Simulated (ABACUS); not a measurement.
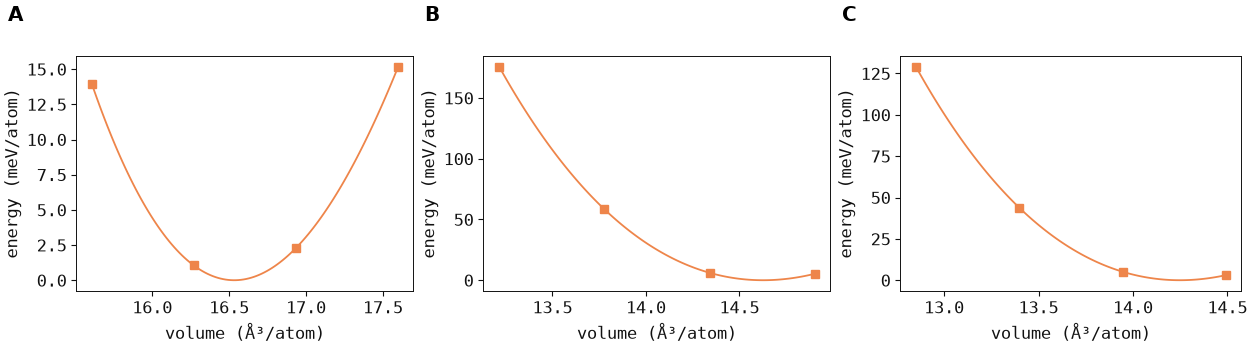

Each panel shows the energy against volume for one of these solids: Al, Fm-3m (No. 225); Ir, Fm-3m (No. 225); Rh, Fm-3m (No. 225).

Computed with ABACUS 3.10.1: DFT in plane waves or numerical atomic orbitals with pseudopotentials, no spin polarisation; energies at scaled volumes of the given cell, shape and fractions fixed, counted from the fit's minimum, third-order Birch-Murnaghan fit. Level: revPBE.

Q: Which panel belongs to which solid?

A: A is Al (energy from 1.05 meV/atom to 15.16 meV/atom, V0 16.53 Å³/atom, B0 78.4 GPa); B is Ir (energy from 5 meV/atom to 176 meV/atom, V0 14.63 Å³/atom, B0 337 GPa); C is Rh (energy from 3 meV/atom to 129 meV/atom, V0 14.25 Å³/atom, B0 244 GPa).

Time and hardware: 13 of the runs behind this (revPBE equation of state) took 1.5 to 9.6 s of wall time each (median 2.2 s), on 4 MPI ranks of Intel Xeon Platinum 8259CL (Skylake/Cascade Lake) or Intel Xeon Platinum 8488C (Sapphire Rapids). Shared hosts.
